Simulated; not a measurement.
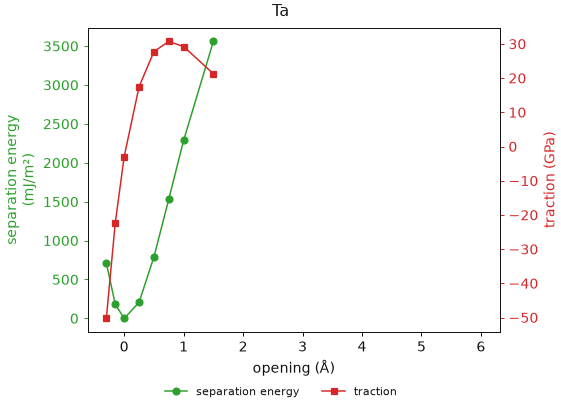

The picture above shows the separation energy and traction against opening for Ta, space group Im-3m (No. 229).

Structure:
```yaml
crystal:
  lattice:
    - [-1.65128, 1.65128, -1.65128]
    - [-3.30256, -3.30256, 0.00000]
    - [-1.65128, 4.95384, 8.25640]
  atoms:
    - { symbol: Ta, position: [0.71429, 0.57143, 0.07141] }
    - { symbol: Ta, position: [0.00000, 0.00000, 0.92855] }
    - { symbol: Ta, position: [0.14286, 0.71429, 0.35712] }
    - { symbol: Ta, position: [0.42857, 0.14286, 0.21426] }
    - { symbol: Ta, position: [0.57143, 0.85714, 0.64284] }
    - { symbol: Ta, position: [0.85714, 0.28571, 0.49998] }
    - { symbol: Ta, position: [0.28571, 0.42857, 0.78569] }
```

How it was computed, with an electronic-structure code: rigid opening of a crystal across a plane by lengthening cell vector c along the normal, one cut a cell, unrelaxed, by plane-wave density functional theory with PAW datasets, free energies less that of the undisturbed cell; scalar-relativistic. Level: PBE, no spin polarisation.

- wave cutoff: 420 eV
- k mesh: 16×10×5
- occupations: Gaussian
- smearing width: 0.15 eV
- k shift: (0, 0, 0) (mesh steps)
- start: as given
- height of the cut: 0 (fraction of cell vector c)

The points at opening 2.00 Å, 3.00 Å, 4.50 Å and 6.00 Å are left out of the plot. What values does the calculation give there?

```json
{"opening (Å)": "2.00", "separation energy (mJ/m²)": "4427.7", "traction (GPa)": "13.77"}
{"opening (Å)": "3.00", "separation energy (mJ/m²)": "5304.7", "traction (GPa)": "4.99"}
{"opening (Å)": "4.50", "separation energy (mJ/m²)": "5649.6", "traction (GPa)": "0.68"}
{"opening (Å)": "6.00", "separation energy (mJ/m²)": "5687.5", "traction (GPa)": "0.06"}
```

Caveats: reference crystal is not relaxed.

Time and hardware: 12 of the runs behind this (PBE single point; inputs of 7 atoms) needed 54 s to 2.5 min of wall time each (median 62 s), on 2 threads of Arm Neoverse V2. Launch command: `dft run input.yaml --threads 2 --pin off --max-ram 5120MiB --backend cpu --events-out ev --progress --plain --runs-dir out`. The hosts were shared, and the program was a development build.
